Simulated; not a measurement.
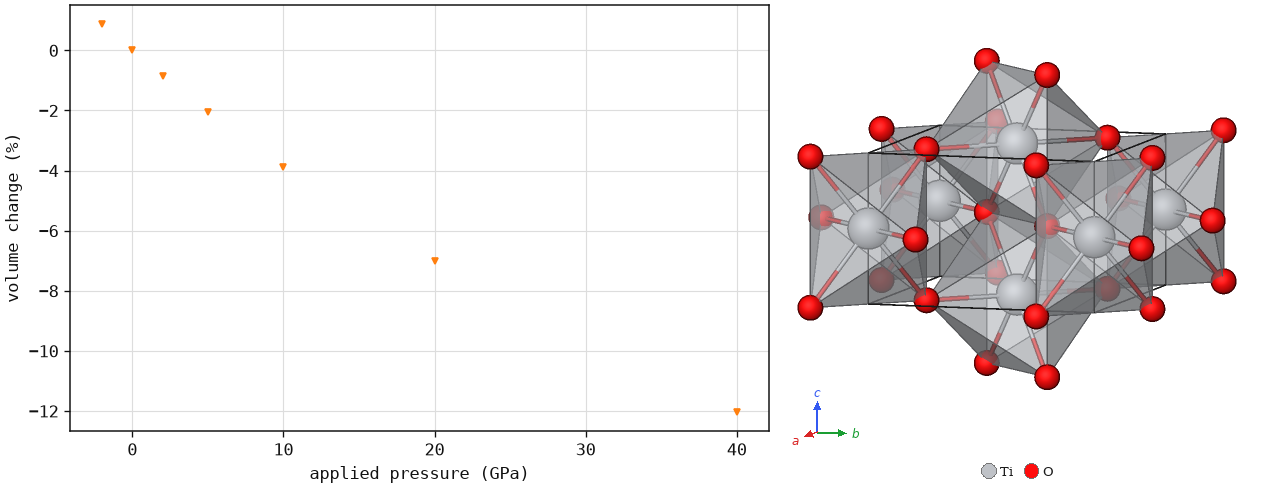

The figure shows the volume change against applied pressure for TiO₂, space group P4_2/mnm (No. 136). The conventional cell is drawn beside the plot.

Starting cell:
```
CELL_PARAMETERS angstrom
4.59640 0.00000 0.00000
0.00000 4.59640 0.00000
0.00000 0.00000 2.95410
ATOMIC_POSITIONS crystal
Ti 0.50000 0.50000 0.00000
Ti 0.00000 0.00000 0.50000
O 0.69540 0.69540 0.50000
O 0.80460 0.19540 0.00000
O 0.19540 0.80460 0.00000
O 0.30460 0.30460 0.50000
```

Method: volume, enthalpy and cell of a crystal along a series of hydrostatic pressures at zero temperature, keeping its symmetry; changes are against the given cell; the k mesh follows the cell and the gap; plane waves with PAW datasets, Γ-centred k mesh. Level: r2SCAN, no spin polarisation.

| setting | value |
| --- | --- |
| wave cutoff | 500 eV |
| occupations | Gaussian |
| k mesh at zero pressure | 6×6×10 |
| smearing width at zero pressure | 0.02 eV |

From this curve and the settings, what does the calculation give for the band gap, change of a and change of c at the same points?

The band gap stays open and runs from 2.211 eV at applied pressure −2 GPa to 2.449 eV at 40 GPa. The change of a falls from 0.36 % at applied pressure −2 GPa to −4.89 % at 40 GPa. The change of c falls from 0.16 % at applied pressure −2 GPa to −2.75 % at 40 GPa.

```tsv
applied pressure (GPa)	band gap (eV)	change of a (%)	change of c (%)
-2	2.211	0.36	0.16
0	2.220	0.00	0.00
2	2.228	-0.33	-0.19
5	2.244	-0.82	-0.40
10	2.271	-1.57	-0.79
20	2.331	-2.84	-1.50
40	2.449	-4.89	-2.75
```

Timing: 7 timed runs behind this (inputs of 6 atoms) took 57 to 83 s of wall time each (median 77 s), on one thread of Arm Neoverse V1. For example: r2SCAN cell relaxation, 79 s. Launch command: `dft run input.yaml --threads 1 --pin off --max-ram 2560MiB --backend cpu --events-out ev --progress --plain --runs-dir out`. The hosts were shared, so the times are rough. The program was a development build.
